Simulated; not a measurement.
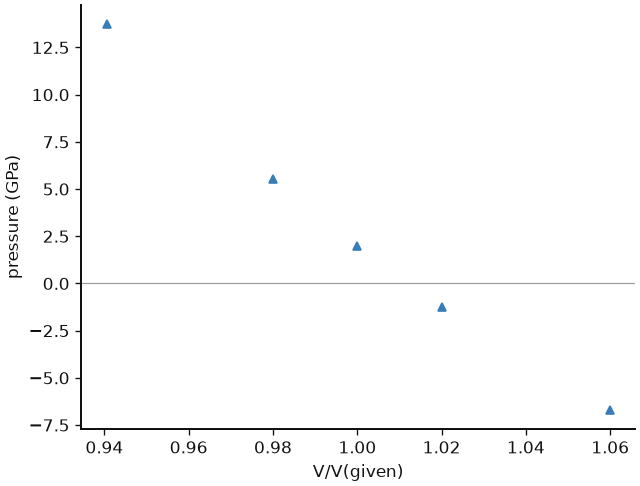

The picture above shows the pressure against V/V(given) for AlNi, space group Pm-3m (No. 221).

Starting cell:
```cif
data_structure
_symmetry_space_group_name_H-M 'P 1'
_symmetry_Int_Tables_number 1
_cell_length_a 2.8810
_cell_length_b 2.8810
_cell_length_c 2.8810
_cell_angle_alpha 90.000
_cell_angle_beta 90.000
_cell_angle_gamma 90.000
_cell_volume 23.91
loop_
_atom_site_label
_atom_site_type_symbol
_atom_site_fract_x
_atom_site_fract_y
_atom_site_fract_z
_atom_site_occupancy
Al1 Al 0.00000 0.00000 0.00000 1
Ni1 Ni 0.50000 0.50000 0.50000 1
```

Computed with an electronic-structure code: periodic Kohn-Sham DFT of a crystal at fixed atoms, scaled to the stated factor times the given cell; pressure positive in compression. Level: PBE, collinear spin. The state reached is without moments.

- method: frozen-core PAW
- relativity: scalar
- k mesh: 13×13×13
- occupations: Fermi–Dirac
- smearing width: 0.05 eV
- wave cutoff: 420 eV
- PAW set: soft_2

V(given) is 11.96 Å³/atom.

What does the pressure do across the range?

It falls from 13.7 GPa at V/V(given) 0.941 to −6.7 GPa at 1.060, and changes sign near 1.012.

What does the calculation give for the volume at zero pressure from a fit of the pressures?

12.1 Å³/atom.

Caveats: the moment on Ni can depend on the start.

Run times: 5 timed runs behind this (inputs of 2 atoms) took 5.2 to 17 s of wall time each (median 5.7 s), on one thread of Intel Xeon Platinum 8488C (Sapphire Rapids), where recorded. Some hosts were shared, and the program was a development build.
